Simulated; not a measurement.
## Electronic structure of ZrS$_{2}$ (slab) in real space

```yaml
crystal:
  lattice:
    - [3.64816, 0.00000, 0.00000]
    - [-1.82408, 3.15940, 0.00000]
    - [0.00000, 0.00000, 44.27053]
  atoms:
    - { symbol: S, position: [0.66667, 0.33333, 0.40043] }
    - { symbol: Zr, position: [0.00043, 0.00085, 0.43339] }
    - { symbol: S, position: [0.33325, 0.66650, 0.46624] }
    - { symbol: S, position: [0.83333, 0.66667, 0.53376] }
    - { symbol: Zr, position: [0.50051, 0.00102, 0.56661] }
    - { symbol: S, position: [0.16675, 0.33350, 0.59957] }
```

All numbers below come from an electronic-structure code, DFT PBE+D3(BJ), scalar-relativistic, plane waves, PAW.

The density is the valence pseudo-density of a PAW calculation; it isn't the true density close to the nuclei.

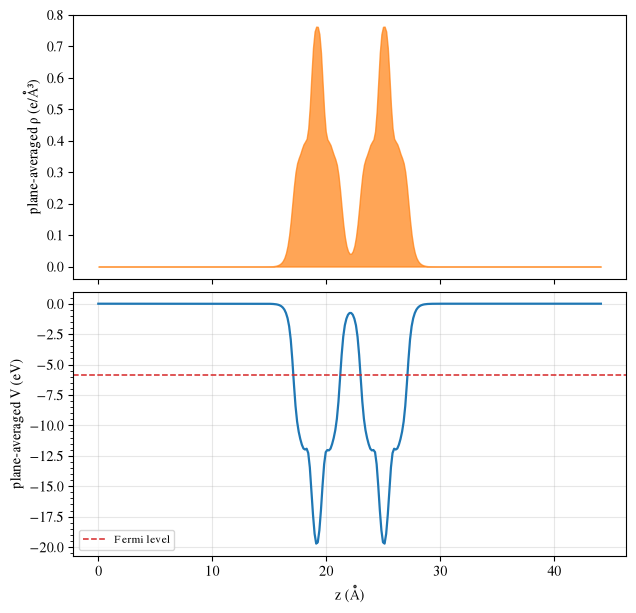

Figure 1. Plane average of the electrostatic potential energy of an electron and of the valence electron density across the slab.

How far above the Fermi level of the calculation is the vacuum level?

5.9 eV. The slab has a gap, so the Fermi level lies inside it and this isn't a work function in the metallic sense.

What are the slab's thickness and the vacuum gap?

The outermost nuclei are 8.8 Å apart, in 6 atomic planes; the empty part of the cell is 35.5 Å wide.

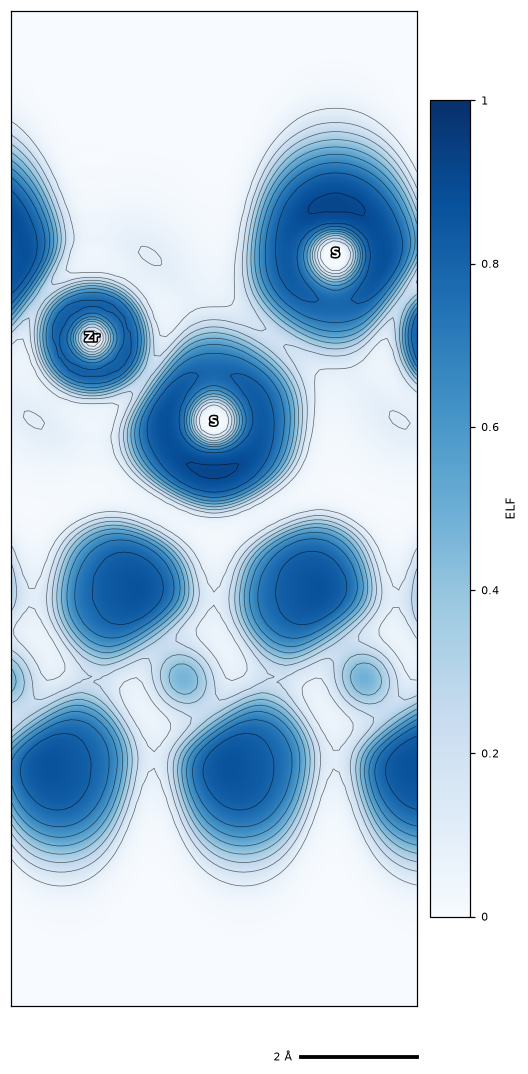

Figure 2. Electron localisation function on the (110) plane of the calculation cell, a cut from vacuum to vacuum.

Read the bonding off the picture.

- The section cuts through S and Zr sites.
- Atoms just off the plane (S, 0.9 Å away and Zr, 0.9 Å away) can leave unmarked features too.
- Zr–S (2.56 Å): the ELF peaks at about 0.85 in the valence shell of S, 0.8 Å from its nucleus, and is about 0.40 at the midpoint.
- The features right at Zr lie inside the PAW spheres, where the map follows smoothed inner orbitals and isn't to be read closely.

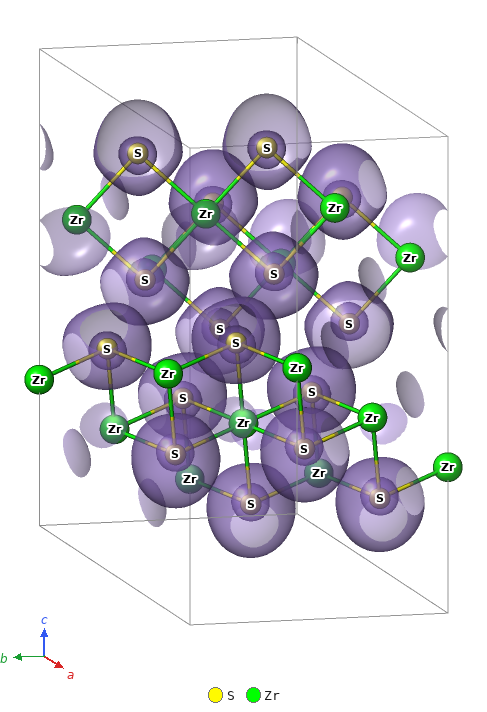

Figure 3. Isosurface of the ELF at 0.7 (purple), seen at an oblique angle. Only the valence region is drawn (cores and ρ < 0.01 e/Å³ removed). Sticks mark near contacts.

Identify the bonds, lone pairs and shells in this picture.

The surface consists of four regions wrapped around S (the valence shell of each), counted in one cell of 6 atoms. Counts are for one cell; the picture repeats the cell along the surface.

Run time: the PBE+D3(BJ) relaxation behind this (6 atoms in its input) took 2.9 min of wall time on 2 threads of Intel Xeon Platinum 8259CL (Skylake/Cascade Lake), with a peak memory of 1 GiB. Command: `dft run input.yaml --threads 2 --pin off --max-ram 5120MiB --backend cpu --events-out ev --progress --plain --runs-dir out`. The host was shared with other jobs. The program was a development build.
